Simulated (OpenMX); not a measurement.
**Energy of SnSb along an even scaling of the cell**

System: SnSb (2 atoms in the cell).
Method: Kohn-Sham DFT of a periodic cell, PBE, OpenMX 2013 PBE set, no spin polarisation (OpenMX 3.8.5).

The 7 runs differ only in the geometry, by an even scaling of the cell at fixed fractional positions. The structure derives from an entry of the Crystallography Open Database.

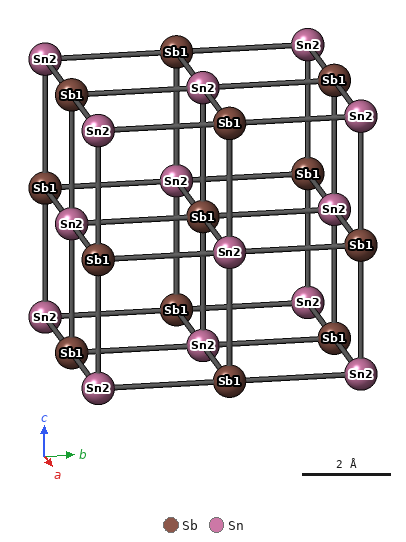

Figure 1. The structure of run 4 (ball-and-stick view of the cell 4 times as large as that of the calculation, set on its symmetry axes, seen slightly off an axis; atoms are numbered from 1 in the order of the input).

## Input of run 4
```
System.CurrrentDirectory             ./
System.Name                          SnSb
DATA.PATH                            ./DFT_DATA13
level.of.stdout                      1
level.of.fileout                     0
Species.Number                       2
<Definition.of.Atomic.Species
  Sb  Sb7.0-s3p2d2           Sb_PBE13
  Sn  Sn7.0-s3p2d2           Sn_PBE13
Definition.of.Atomic.Species>

Atoms.Number                         2
Atoms.SpeciesAndCoordinates.Unit     FRAC
<Atoms.SpeciesAndCoordinates
    1  Sb    0.5000000000    0.5000000000    0.5000000000   7.500  7.500
    2  Sn    0.0000000000    0.0000000000    0.0000000000   7.000  7.000
Atoms.SpeciesAndCoordinates>

Atoms.UnitVectors.Unit               Ang
<Atoms.UnitVectors
     0.0000000000    3.0650000000    3.0650000000
     3.0650000000    0.0000000000    3.0650000000
     3.0650000000    3.0650000000    0.0000000000
Atoms.UnitVectors>

scf.XcType                           GGA-PBE
scf.SpinPolarization                 off
scf.ElectronicTemperature            580.226
scf.energycutoff                     260.0
scf.maxIter                          100
scf.EigenvalueSolver                 band
scf.Kgrid                            9 9 9
scf.Mixing.Type                      rmm-diisk
scf.Init.Mixing.Weight               0.05
scf.Min.Mixing.Weight                0.001
scf.Max.Mixing.Weight                0.3
scf.Mixing.History                   25
scf.Mixing.StartPulay                8
scf.criterion                        1.0e-8
scf.stress.tensor                    on
MD.Type                              nomd
```

Command:
```bash
openmx SnSb.dat -nt 1 > SnSb.std
```

Run 5 has the same physical settings and fractional positions; its lattice vectors (Å) are:
```
   0.000000    3.085299    3.085299
   3.085299    0.000000    3.085299
   3.085299    3.085299    0.000000
```

## Results, with one run withheld

| run | volume per atom (Å³) | free energy per atom, from the lowest run given (meV) |
| --- | --- | --- |
| 1 | 27.066 | 77.92 |
| 2 | 27.642 | 52.29 |
| 3 | 28.217 | 32.15 |
| 4 | 28.793 | 16.65 |
| 5 | 29.369 | ? |
| 6 | 29.945 | 0.55 |
| 7 | 30.521 | 0.00 |

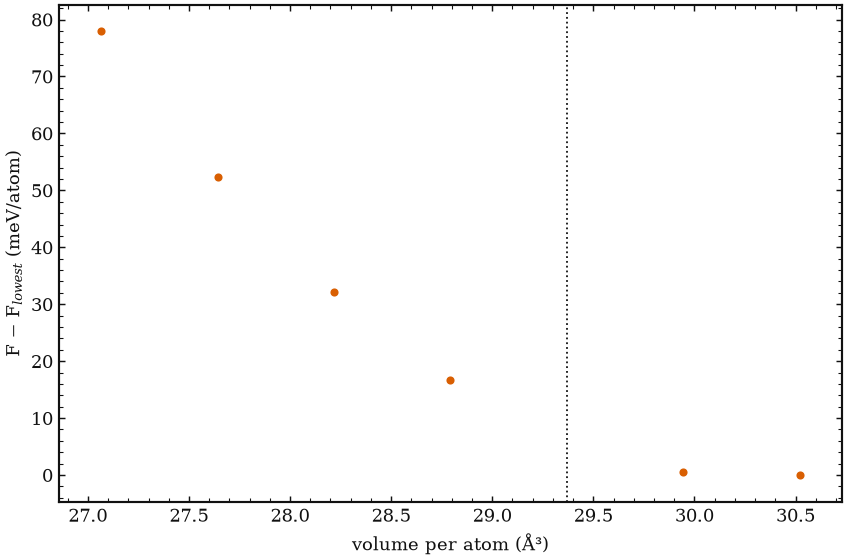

Figure 2. Free energy per atom of the runs given; the dotted line marks run 5.

Fit the runs given and predict run 5.

A cubic polynomial in V^(−2/3) (the Birch–Murnaghan form), fitted to the 6 runs given, misses them by at most 0.16 meV per atom. With x = V^(−2/3) − 0.10679 Å⁻², it reads F = 19.844 + 9872 x + 1.1051e+06 x² − 2.5305e+07 x³ (meV per atom). At run 5 it gives 6.16 meV per atom, and the run itself gives 6.13. The fit has its minimum at 30.315 Å³ per atom, where V d²F/dV² gives 69.8 GPa: the bulk modulus at this level, since symmetry fixes the shape and the positions.

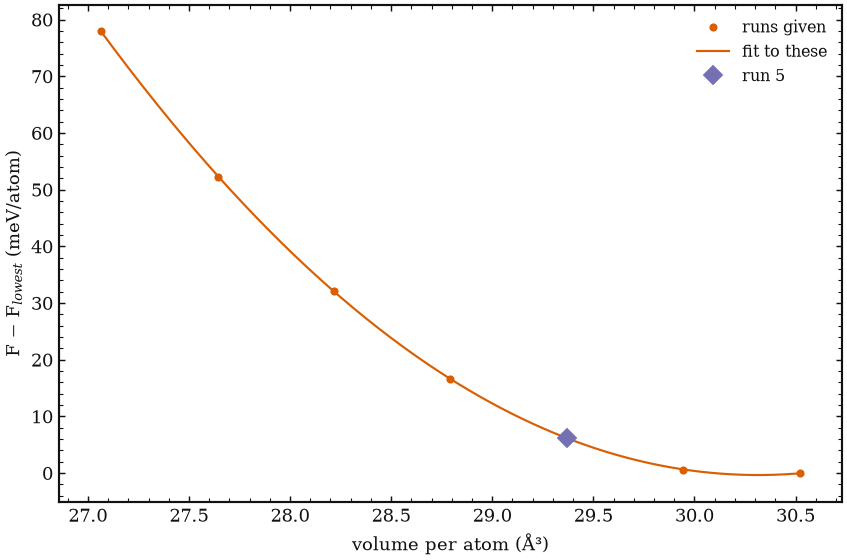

Figure 3. The fit and the withheld run.

## Some lines of the output (run 5)
```
[...]
  Cell_Volume =    396.385821216844 (Bohr^3)
        Total energy (Hartree) at MD = 1
   kloop=0
   kloop=1
   kloop=364
```

Notes: With a small basis of atomic orbitals these values can differ much from converged plane-wave results.

Cost: 7 timed runs behind this (PBE single point; inputs of 2 atoms) took 83 to 99 s of wall time each (median 90 s), on one thread of Arm Neoverse N1. The hosts were shared, so the times are rough.
